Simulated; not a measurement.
**HfS$_{3}$: a changed input and its effect**

System: HfS$_{3}$ (8 atoms in the cell).
Method of run 1: DFT r2SCAN, scalar-relativistic, plane waves, PAW, no spin polarisation.

The structure derives from a Materials Project entry. Text and figures count atoms from 1; the logs count them from 0 in places.

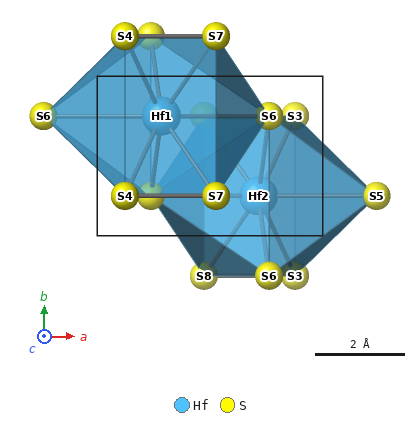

Fig. 1: The structure (polyhedral view of the cell of the calculation, along the c axis; polyhedra are completed across the faces of the cell; atoms are numbered from 1 in the order of the input). An atom can appear more than once, as a periodic image.

The input, run 1:
```yaml
crystal:
  lattice:
    - [5.1425272848, 0.0, 0.0033697476]
    - [0.0, 3.6087045188, 0.0]
    - [-1.2019162051, 0.0, 9.1474292466]
  atoms:
    - { symbol: Hf, position: [0.2850355732, 0.75, 0.6507879923] }
    - { symbol: Hf, position: [0.7149644268, 0.25, 0.3492120077] }
    - { symbol: S, position: [0.8770426056, 0.75, 0.1792160715] }
    - { symbol: S, position: [0.1229573944, 0.25, 0.8207839285] }
    - { symbol: S, position: [0.2379598265, 0.25, 0.4483650161] }
    - { symbol: S, position: [0.7620401735, 0.75, 0.5516349839] }
    - { symbol: S, position: [0.5268637627, 0.25, 0.8205531235] }
    - { symbol: S, position: [0.4731362373, 0.75, 0.1794468765] }
basis:
  ecutwfc: 500
kpoints:
  mp_grid: { grid: [6, 8, 4] }
  band_path: { path: [VBM, CBM], npoints: 2 }
hamiltonian:
  xc: r2scan
scf:
  occupations: { method: gaussian, width: 0.02 }
output:
  forces: true
  stress: true
  eigenvalues: true
checkpoint:
  read: start.run
  write: ck
  compress: false
  write_wavefunctions: false
  write_every: 100000
```

Command:
```bash
dft run input.yaml --threads 2 --pin off --max-ram 5120MiB --backend cpu --events-out ev --progress --plain --runs-dir out
```

Hardware: 2 threads of Oxide Virtual Turin-like (Zen 5), 32 GiB of memory available, shared host.

Output, shortened to warnings, some set-up lines, iterations and results (run 1):
```
Basis set: ecut = 500 eV, 4329 PW (Γ), exchange–correlation on 160×108×288 points (64 copies of the dense FFT grid, shifted against one another)
Symmetry: 4 space group operations
k-points: 70 of 192
Initial density: read from a saved state, or passed on in memory by an earlier SCF of this step, an earlier step, the calling program or the single point that the run made first
[...]
SCF iter   1: F=—  HF=-36911.993073 eV  |F-HF|=—  |Δ(HF+E_count)|=         —  Δρ=1.23e-6  dr2=4.41e-9  dr2_τ=1.16e-10  ethr=1.29e-7  ⟨swp⟩=3.0  Hψ=24576  notcnv=0
SCF iter   2: F=—  HF=-36911.993166 eV  |F-HF|=—  |Δ(HF+E_count)|=   9.26e-5  Δρ=6.60e-7  dr2=1.67e-9  dr2_τ=1.86e-10  ethr=5.01e-12  ⟨swp⟩=7.5  Hψ=17746  notcnv=0
SCF iter   3: F=-36911.993166 eV  HF=-36911.993166 eV  |F-HF|=4.22e-10  |Δ(HF+E_count)|=  2.47e-10  Δρ=3.92e-7  dr2=5.21e-10  dr2_τ=1.71e-11  ethr=1.90e-12  ⟨swp⟩=2.0  …
SCF 1 converged in 3 iterations: F = -36911.993166 eV  dr2 = 5.21e-10
NSCF: frozen V_eff on 80 k-points
NSCF: frozen V_eff on 80 k-points
NSCF: frozen V_eff on 80 k-points
NSCF: frozen V_eff on 80 k-points
NSCF: frozen V_eff on 58 k-points
NSCF: frozen V_eff on 14 k-points
NSCF: frozen V_eff on 27 k-points
NSCF: frozen V_eff on 19 k-points
NSCF: frozen V_eff on 27 k-points
NSCF: frozen V_eff on 20 k-points
NSCF: frozen V_eff on 5 k-points
NSCF: frozen V_eff on 13 k-points
NSCF: frozen V_eff on 5 k-points
NSCF: frozen V_eff on 3 k-points
SCF converged after 3 iterations
Free energy (F): -36911.993166 eV
Harris-Foulkes:  -36911.993166 eV  (|F-HF|=4.22e-10)
Internal energy: -36911.993166 eV  (E = F + TS)
E sigma→0 (E₀):  -36911.993166 eV
Fermi energy:    9.089232 eV
--- Per-component energies (eV) ---
  E_band       = -472.420203
  E_kinetic    = 1483.193495
  E_local      = -18292.414124  (includes V_loc(G=0)·N_el)
  E_nonlocal   = -2326.793024
  E_hartree    = 8470.550367
  E_xc         = -1117.077162
  E_vxc        = -1153.035056  (∫ρ·V_xc dr)
  E_paw        = -17557.643140  (= ΣΔE_a)
  E_vpaw       = 2820.380504  (= ΣTr[D̂ρ^β])
  E_aug_tail   = 0.000004  (compensation charges beyond the density's cutoff)
  E_vtau       = 55.148786  (kinetic-family band-sum trace: ∫τ·v_τ [+ j·A + Jᵃ·Aᵃ] dr)
  E_ewald      = -7571.794025
  E_core_change = -0.015557  (= ΣΔE_core)
  E_smearing   = -0.000000  (= −TS)
  E_closure    = -0.000000  (closes the sum)
  Σ components = -36911.993166   (vs F -36911.993166, Δ=0.00e0)
--- Forces (eV/Å), atoms counted from 1 ---
  atom   1  Hf    -0.00128273    -0.00000000    -0.00199592
  atom   2  Hf     0.00128273     0.00000000     0.00199592
  atom   3  S     -0.00131583     0.00000000    -0.00040587
  atom   4  S      0.00131583    -0.00000000     0.00040587
  atom   5  S      0.00017296    -0.00000000    -0.00395137
  atom   6  S     -0.00017296     0.00000000     0.00395137
  atom   7  S     -0.00101566     0.00000000     0.00143716
  atom   8  S      0.00101566    -0.00000000    -0.00143716
  max |Σ_I F_I| component: 2.17e-19 eV/Å
--- Stress (GPa, compression-positive) ---
       -0.025485       0.000000       0.001326
        0.000000       0.024261      -0.000000
        0.001326      -0.000000      -0.002130
  P = ⅓ Tr σ = -0.0011 GPa (-0.011 kbar)
```

For run 2 the input was changed thus:
```diff
-    - [5.1425272848, 0.0, 0.0033697476]
-    - [0.0, 3.6087045188, 0.0]
-    - [-1.2019162051, 0.0, 9.1474292466]
+    - [5.0288559547, 0.0, 0.0201935229]
+    - [0.0, 3.5658623464, 0.0]
+    - [-1.1450120849, 0.0, 8.6447957611]
-    - { symbol: Hf, position: [0.2850355732, 0.75, 0.6507879923] }
-    - { symbol: Hf, position: [0.7149644268, 0.25, 0.3492120077] }
-    - { symbol: S, position: [0.8770426056, 0.75, 0.1792160715] }
-    - { symbol: S, position: [0.1229573944, 0.25, 0.8207839285] }
-    - { symbol: S, position: [0.2379598265, 0.25, 0.4483650161] }
-    - { symbol: S, position: [0.7620401735, 0.75, 0.5516349839] }
-    - { symbol: S, position: [0.5268637627, 0.25, 0.8205531235] }
-    - { symbol: S, position: [0.4731362373, 0.75, 0.1794468765] }
+    - { symbol: Hf, position: [0.2846469209, 0.75, 0.6588851179] }
+    - { symbol: Hf, position: [0.7153530791, 0.25, 0.3411148821] }
+    - { symbol: S, position: [0.8767345603, 0.75, 0.1596785325] }
+    - { symbol: S, position: [0.1232654397, 0.25, 0.8403214675] }
+    - { symbol: S, position: [0.2374169602, 0.25, 0.4447147033] }
+    - { symbol: S, position: [0.7625830398, 0.75, 0.5552852967] }
+    - { symbol: S, position: [0.5344083894, 0.25, 0.8340917514] }
+    - { symbol: S, position: [0.4655916106, 0.75, 0.1659082486] }
```

What does this change do to the results?

With the same functional and potentials, run 2 lies 18.9 meV per atom higher. The gap on the mesh goes from 1.48 to 1.37 eV. The pressure goes from 0.00 to 4.00 GPa. The volume per atom goes from 21.22 to 19.39 Å³. The plane waves at Γ go from 4329 to 3971.

Output, shortened to warnings, some set-up lines, iterations and results (run 2):
```
Basis set: ecut = 500 eV, 3971 PW (Γ), exchange–correlation on 160×108×256 points (64 copies of the dense FFT grid, shifted against one another)
Symmetry: 4 space group operations
k-points: 70 of 192
Initial density: read from a saved state, or passed on in memory by an earlier SCF of this step, an earlier step, the calling program or the single point that the run made first
[...]
SCF iter   1: F=—  HF=-36911.841933 eV  |F-HF|=—  |Δ(HF+E_count)|=         —  Δρ=8.26e-7  dr2=1.77e-9  dr2_τ=4.36e-11  ethr=1.22e-7  ⟨swp⟩=3.1  Hψ=24667  notcnv=0
SCF iter   2: F=—  HF=-36911.842045 eV  |F-HF|=—  |Δ(HF+E_count)|=   1.11e-4  Δρ=5.09e-7  dr2=8.25e-10  dr2_τ=8.66e-11  ethr=2.01e-12  ⟨swp⟩=7.2  Hψ=16152  notcnv=0
SCF iter   3: F=-36911.842045 eV  HF=-36911.842045 eV  |F-HF|=2.11e-10  |Δ(HF+E_count)|=  1.09e-10  Δρ=3.22e-7  dr2=2.92e-10  dr2_τ=1.05e-11  ethr=1.00e-12  ⟨swp⟩=1.9  …
SCF 1 converged in 3 iterations: F = -36911.842045 eV  dr2 = 2.92e-10
NSCF: frozen V_eff on 80 k-points
NSCF: frozen V_eff on 80 k-points
NSCF: frozen V_eff on 80 k-points
NSCF: frozen V_eff on 80 k-points
NSCF: frozen V_eff on 80 k-points
NSCF: frozen V_eff on 8 k-points
NSCF: frozen V_eff on 20 k-points
NSCF: frozen V_eff on 33 k-points
NSCF: frozen V_eff on 10 k-points
NSCF: frozen V_eff on 26 k-points
NSCF: frozen V_eff on 10 k-points
NSCF: frozen V_eff on 26 k-points
NSCF: frozen V_eff on 26 k-points
NSCF: frozen V_eff on 5 k-points
NSCF: frozen V_eff on 13 k-points
NSCF: frozen V_eff on 5 k-points
NSCF: frozen V_eff on 3 k-points
SCF converged after 3 iterations
Free energy (F): -36911.842045 eV
Harris-Foulkes:  -36911.842045 eV  (|F-HF|=2.11e-10)
Internal energy: -36911.842045 eV  (E = F + TS)
E sigma→0 (E₀):  -36911.842045 eV
Fermi energy:    10.484690 eV
--- Per-component energies (eV) ---
  E_band       = -349.865207
  E_kinetic    = 1490.486344
  E_local      = -16827.817390  (includes V_loc(G=0)·N_el)
  E_nonlocal   = -2325.928063
  E_hartree    = 7798.514921
  E_xc         = -1119.994317
  E_vxc        = -1156.803171  (∫ρ·V_xc dr)
  E_paw        = -17558.744040  (= ΣΔE_a)
  E_vpaw       = 2818.201806  (= ΣTr[D̂ρ^β])
  E_aug_tail   = 0.000004  (compensation charges beyond the density's cutoff)
  E_vtau       = 54.966350  (kinetic-family band-sum trace: ∫τ·v_τ [+ j·A + Jᵃ·Aᵃ] dr)
  E_ewald      = -8368.343946
  E_core_change = -0.015557  (= ΣΔE_core)
  E_smearing   = -0.000000  (= −TS)
  E_closure    = -0.000000  (closes the sum)
  Σ components = -36911.842045   (vs F -36911.842045, Δ=0.00e0)
--- Forces (eV/Å), atoms counted from 1 ---
  atom   1  Hf     0.00204637     0.00000000     0.00112003
  atom   2  Hf    -0.00204637    -0.00000000    -0.00112003
  atom   3  S      0.00025719     0.00000000    -0.00058020
  atom   4  S     -0.00025719    -0.00000000     0.00058020
  atom   5  S      0.00042687    -0.00000000    -0.00028965
  atom   6  S     -0.00042687     0.00000000     0.00028965
  atom   7  S     -0.00194965     0.00000000    -0.00038415
  atom   8  S      0.00194965    -0.00000000     0.00038415
  max |Σ_I F_I| component: 2.17e-19 eV/Å
--- Stress (GPa, compression-positive) ---
        3.992853      -0.000000       0.001286
       -0.000000       4.006699       0.000000
        0.001286       0.000000       4.004018
  P = ⅓ Tr σ = 4.0012 GPa (40.012 kbar)
```

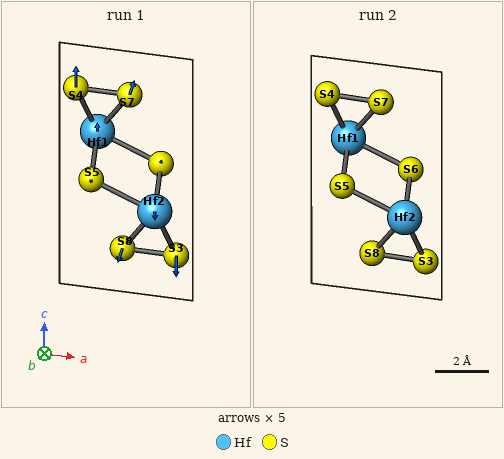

Fig. 2: The two input geometries at one scale (ball-and-stick view of the cell of the calculation, along the b axis). The blue arrows on the first give the shifts of the atoms relative to the cell, with their mean removed, magnified 5 times. The largest moves relative to the cell, 0.17 Å, are those of S3 and S4. By element the largest moves are S 0.17 Å, Hf 0.07 Å. (The mean shift of all atoms is removed.) The volume changes by −8.6 %, with a 5.143 → 5.029 Å (−2.2 %), b 3.609 → 3.566 Å (−1.2 %), c 9.226 → 8.720 Å (−5.5 %), β 97.4° → 97.3°. Among the contacts that change: Hf1–S6 2.726 → 2.666 Å, Hf1–S7 2.598 → 2.569 Å, Hf1–S4 2.598 → 2.582 Å, Hf1–S5 2.586 → 2.571 Å.

The two runs side by side:

| quantity | run 1 | run 2 |
| --- | --- | --- |
| outcome | converged | converged |
| free energy per atom (eV) | −4613.9991 | −4613.9803 |
| gap on the mesh (eV) | 1.48 | 1.37 |
| pressure (GPa) | 0.00 | 4.00 |
| volume per atom (Å³) | 21.22 | 19.39 |
| largest force (eV/Å) | 0.004 | 0.002 |
| irreducible k-points | 70 | 70 |
| plane waves at Γ | 4329 | 3971 |
| wall time (shared host) | 90 s | 76 s |

For both runs: Spin–orbit coupling is left out, which matters for Hf.
